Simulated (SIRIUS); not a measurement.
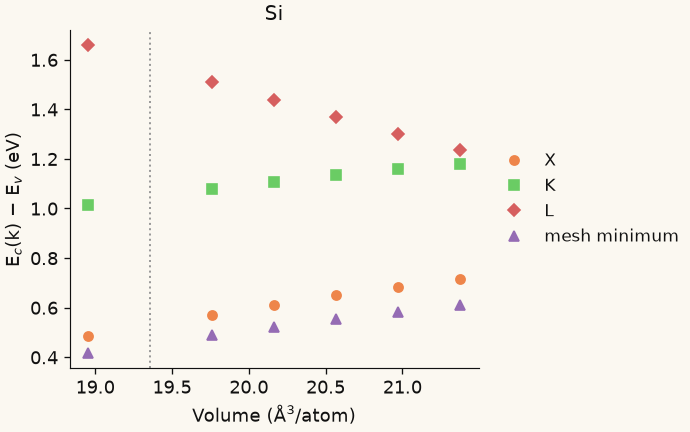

Lowest conduction level at each named k point, counted from the valence-band top at Γ, and the lowest one over the whole k mesh (the mesh minimum, which lies off these points). One run is left out (dotted line).

System: diamond-type Si, space group Fd-3m, 2 atoms in the primitive cell. The cell is scaled uniformly. Computed with SIRIUS: PBEsol, all-electron FP-LAPW, no spin polarisation, no spin-orbit coupling, 8×8×8 k mesh, Fermi-Dirac smearing of 0.05 eV.

```csv
volume,X (eV),K (eV),L (eV),mesh minimum (eV)
18.95 Å³/atom,0.49,1.01,1.66,0.42
19.76 Å³/atom,0.57,1.08,1.51,0.49
20.16 Å³/atom,0.61,1.11,1.44,0.52
20.57 Å³/atom,0.65,1.14,1.37,0.55
20.97 Å³/atom,0.68,1.16,1.30,0.58
21.37 Å³/atom,0.72,1.18,1.23,0.61
```

> Estimate the values at 19.36 Å³/atom.

Fits through the other points against the logarithm of the volume give 0.53 eV at X, 1.05 eV at K, 1.58 eV at L and 0.46 eV at the mesh minimum (straight lines). The run itself gives 0.53, 1.05, 1.58 and 0.46 eV, within 0.01 eV of the estimates.

> What are the deformation potentials dE/d ln V?

Straight lines against ln V have slopes of +1.9 eV at X, +1.4 eV at K, −3.5 eV at L and +1.6 eV at the mesh minimum.

LDA, GGA and most meta-GGA functionals understate gaps.

Wall time of the runs with 2 atoms in the input: PBEsol equation of state (6 runs), 27 to 30 s each; PBEsol single point, 30 s. They ran on one thread of Arm Neoverse V1. This isn't a like-for-like benchmark. The hosts were shared with other jobs, which can slow a run.
